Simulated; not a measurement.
System: AlNi₃, space group Pm-3m (No. 221).

The cell holds 4 atoms.

How it was computed, with an electronic-structure code: volume and cell lengths of one structure relaxed by several density functionals; plane waves with PAW datasets, Γ-centred k mesh. All runs: collinear spin.

```
       setting     value
   occupations  Gaussian
smearing width    0.1 eV
```

The space group named is that of the starting cell.

Describe the result: the volume by functional. The cases: PBE+D3(BJ); PBEsol; PBE.

PBEsol gives 10.896 Å³/atom, PBE+D3(BJ) 10.941 Å³/atom and PBE 11.343 Å³/atom.

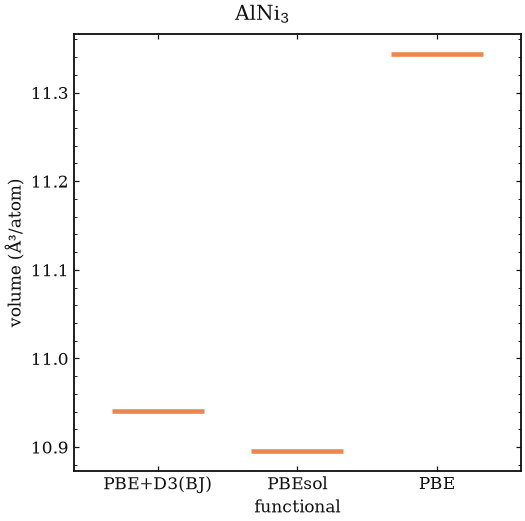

Run times: 3 of the runs behind this (inputs of 4 atoms) needed 98 s to 1.9 min of wall time each, on one thread of Arm Neoverse V1 or Intel Xeon at 2.7 GHz. The hosts were shared, and the program was a development build.
